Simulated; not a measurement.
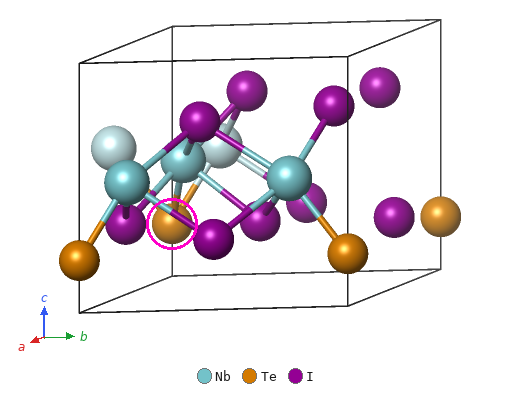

Ball-and-stick representation of a periodic structure, projected slightly off an axis. The conventional unit cell is drawn as a box. The neighbours of the ringed atom that lie outside the box are added in fainter colours.

Lattice: a = 7.735 Å, b = 7.735 Å, c = 7.153 Å, α = 90.00°, β = 90.00°, γ = 120.00°.

Pairs joined by sticks: I–Nb up to 3.71 Å, Nb–Te up to 3.43 Å (cut-off distances).

Count the atoms and give the formula.

Answer. Nb₃TeI₇. The cell holds 3 Nb, 1 Te, 7 I, counting shared atoms by their share.

Name the atom inside the ring and give its neighbours.

Answer. It is the only tellurium atom in the cell, bonded to three Nb in a trigonal pyramidal arrangement at about 2.7 Å.

Space group?

Answer. P3m1 (No. 156), with Nb on 3d, Te on 1a, I on 3d, I on 3d and I on 1c.

How do the bonded atoms link up through the crystal?

Answer. The contacts within bonding distance build Nb3TeI7 layers parallel to (001).

The structure comes from a structure listed in the Materials Project. Earlier steps of the study may have refined or changed the cell and positions. A calculation with the program used it as input.

The PBE single point behind this (11 atoms in its input) took 7.1 s on 4 threads of Arm Neoverse V2, with a peak memory of 1.1 GiB. Launch command: `dft run input.yaml --threads 4 --pin off --max-ram 8192MiB --backend cpu --events-out ev --progress --plain --runs-dir out`. The host was shared with other jobs. The program was a development build.
